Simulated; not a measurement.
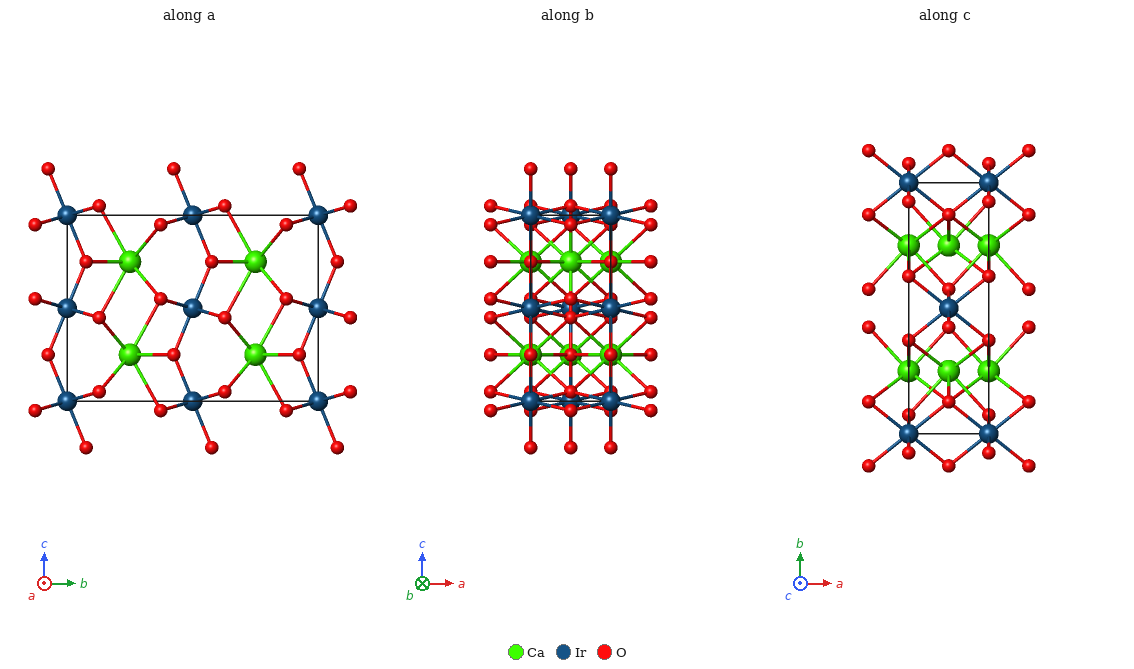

Ball-and-stick representation of a periodic structure, projected along the a axis, along the b axis and along the c axis. Lines trace the edges of the conventional unit cell. Some neighbours outside the box are added.

The cell is given by a = 3.147 Å, b = 9.869 Å, c = 7.302 Å, α = 90.00°, β = 90.00°, γ = 90.00°.

Treated as bonds: Ca–O up to 3.10 Å, Ir–O up to 2.58 Å (cut-off distances).

The composition is CaIrO$_{3}$.

**What kind of lattice is this?**

Base-centred orthorhombic.

**State the space group and its number.**

Cmcm (No. 63), with Ca on 4c, Ir on 4a, O on 4c and O on 8f.

**What is Ir bonded to?**

Each Ir has six O in a distorted octahedral arrangement at about 2.0 Å.

**What are the neighbours of Ca?**

Each Ca has eight O at about 2.3 to 2.5 Å.

The model was built from a measured structure from the Crystallography Open Database. Earlier steps of the study, as a rule a relaxation of our own, may have changed the cell and positions, so they can lie some per cent off the listed ones. It went into a calculation with the program.

A run of the PBEsol single point behind this (10 atoms in its input) took 39 s of wall time on 2 threads of Arm Neoverse V2, with a peak memory of 0.64 GiB. The command was `dft run input.yaml --threads 2 --pin off --max-ram 5120MiB --backend cpu --events-out ev --progress --plain --runs-dir out`. The host was shared, and the program was a development build.
